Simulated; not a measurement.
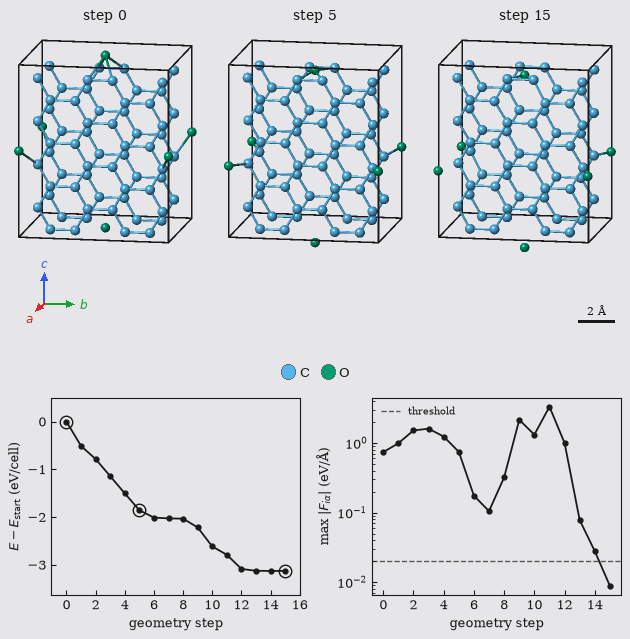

Frames of a relaxation of a defect cell of composition C32O, marked on the history of the run. A ball-and-stick model of the larger cell on standard axes (2 times the calculation's cell) (origin shifted), seen slightly off an axis.

Case: O interstitial, charge +0, atoms relaxed.

Level of theory: DFT PBE+D3(BJ), scalar-relativistic, plane waves, PAW.

Input file:
```yaml
crystal:
  lattice:
    - [0.0, 0.0, 7.134852261]
    - [1.232369048, 6.4035774147, 3.5674261305]
    - [-6.1618452403, 2.1345258048, 3.5674261305]
  atoms:
    - { symbol: C, position: [0.0, 0.3333333333, 0.6666666667] }
    - { symbol: C, position: [0.5, 0.3333333333, 0.6666666667] }
    - { symbol: C, position: [0.25, 0.5833333333, 0.9166666667] }
    - { symbol: C, position: [0.75, 0.5833333333, 0.9166666667] }
    - { symbol: C, position: [0.875, 0.2083333333, 0.0416666667] }
    - { symbol: C, position: [0.375, 0.2083333333, 0.0416666667] }
    - { symbol: C, position: [0.125, 0.4583333333, 0.2916666667] }
    - { symbol: C, position: [0.625, 0.4583333333, 0.2916666667] }
    - { symbol: C, position: [0.875, 0.7083333333, 0.5416666667] }
    - { symbol: C, position: [0.375, 0.7083333333, 0.5416666667] }
    - { symbol: C, position: [0.125, 0.9583333333, 0.7916666667] }
    - { symbol: C, position: [0.625, 0.9583333333, 0.7916666667] }
    - { symbol: C, position: [0.0, 0.8333333333, 0.1666666667] }
    - { symbol: C, position: [0.5, 0.8333333333, 0.1666666667] }
    - { symbol: C, position: [0.25, 0.0833333333, 0.4166666667] }
    - { symbol: C, position: [0.75, 0.0833333333, 0.4166666667] }
    - { symbol: C, position: [0.125, 0.2916666667, 0.4583333333] }
    - { symbol: C, position: [0.625, 0.2916666667, 0.4583333333] }
    - { symbol: C, position: [0.375, 0.5416666667, 0.7083333333] }
    - { symbol: C, position: [0.875, 0.5416666667, 0.7083333333] }
    - { symbol: C, position: [1.0, 0.1666666667, 0.8333333333] }
    - { symbol: C, position: [0.5, 0.1666666667, 0.8333333333] }
    - { symbol: C, position: [0.25, 0.4166666667, 0.0833333333] }
    - { symbol: C, position: [0.75, 0.4166666667, 0.0833333333] }
    - { symbol: C, position: [0.0, 0.6666666667, 0.3333333333] }
    - { symbol: C, position: [0.5, 0.6666666667, 0.3333333333] }
    - { symbol: C, position: [0.25, 0.9166666667, 0.5833333333] }
    - { symbol: C, position: [0.75, 0.9166666667, 0.5833333333] }
    - { symbol: C, position: [0.125, 0.7916666667, 0.9583333333] }
    - { symbol: C, position: [0.625, 0.7916666667, 0.9583333333] }
    - { symbol: C, position: [0.375, 0.0416666667, 0.2083333333] }
    - { symbol: C, position: [0.875, 0.0416666667, 0.2083333333] }
    - { symbol: O, position: [0.2650285964, -0.0196154379, -0.0112431166] }
basis:
  ecutwfc: 420
  xc_grid: 2
kpoints:
  mp_grid: { grid: [4, 4, 4], shift: [0.0, 0.0, 0.0] }
hamiltonian:
  xc: pbe
  dispersion: d3bj
scf:
  occupations: { method: gaussian, width: 0.1 }
output:
  forces: true
  stress: false
  eigenvalues: true
  write_density: true
  write_potential: true
  elf: true
  volumetric_format: npy
relax:
  adjacent_minimum: "off"
  f_tol: 0.02
  max_steps: 60
```

Run as
```bash
dft run input.yaml --threads 4 --pin off --max-ram 8192MiB --backend cpu --events-out ev --progress --plain --runs-dir out
```

Question: Describe the path.

Answer: The energy falls by 3.127 eV per cell of the calculation in 15 geometry steps. Largest force component: 0.74 eV/Å at the start, 0.0088 eV/Å at the end. The atom that moves furthest is O33 (1.13 Å along [1 0 −2]). Largest moves by element: O 1.13 Å, C 0.19 Å. The cell stays as it was. Near-neighbour distances that change, for instance: C12–O33 2.217 → 1.456 Å, C30–O33 2.194 → 1.456 Å, C29–O33 2.190 → 2.495 Å, C11–O33 2.213 → 2.495 Å. Bond angles that change, for instance: C20–C4–C24 120.0° → 122.2°. From step 0 to 5: O33 moves most (0.85 Å), energy −1.856 eV per cell of the calculation. From step 5 to 15: O33 moves most (0.47 Å), energy −1.271 eV per cell of the calculation.

```
step  E − E(0), meV/atom  largest force component, eV/Å
   0                0.00                         0.7403
   1              -15.45                         0.9925
   2              -23.75                         1.5189
   3              -34.64                         1.6076
   4              -45.52                         1.2409
   5              -56.25                         0.7475
   6              -60.89                         0.1749
   7              -61.41                         0.1050
   8              -61.59                         0.3213
   9              -67.15                         2.1573
  10              -79.24                         1.3202
  11              -84.50                         3.3306
  12              -93.49                         1.0005
  13              -94.68                         0.0780
  14              -94.76                         0.0278
  15              -94.76                         0.0088
```

Limits of the set-up: the periodic images lie only 7.1 Å apart, so the values are limited by the cell's size.

A run of the PBE+D3(BJ) relaxation behind this (33 atoms in its input) took 3.6 min of wall time on 4 threads of AMD EPYC 9R45 (Zen 5), with a peak memory of 1.6 GiB. The host was shared, and the program was a development build.
